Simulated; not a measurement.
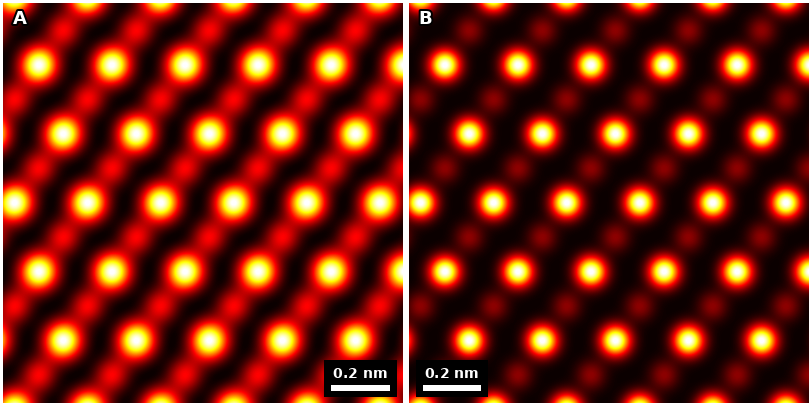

Two simulated images of the same area of TiO (Fm-3m, No. 225) along [110], with a probe of 0.84 Å. One is incoherent Z contrast (Z^1.6 per atom), the other the projected potential of neutral atoms blurred by the probe (iDPC-like, thin sample). Brightness is counted from the darkest point of the image. Structure used: the input geometry of an electronic-structure calculation (not necessarily at equilibrium).

Which panel is which, and how can one tell?

B is the Z-contrast image and A the potential image. The columns of 1 O per repeat reach about 19 % of the brightest peak (1 Ti) in B but about 36 % in A, mainly since the potential grows much more slowly with atomic number.

Timing: the run behind this (4 atoms in its input) took 6.2 s of wall time on 2 threads (processor not recorded). The program was a development build.
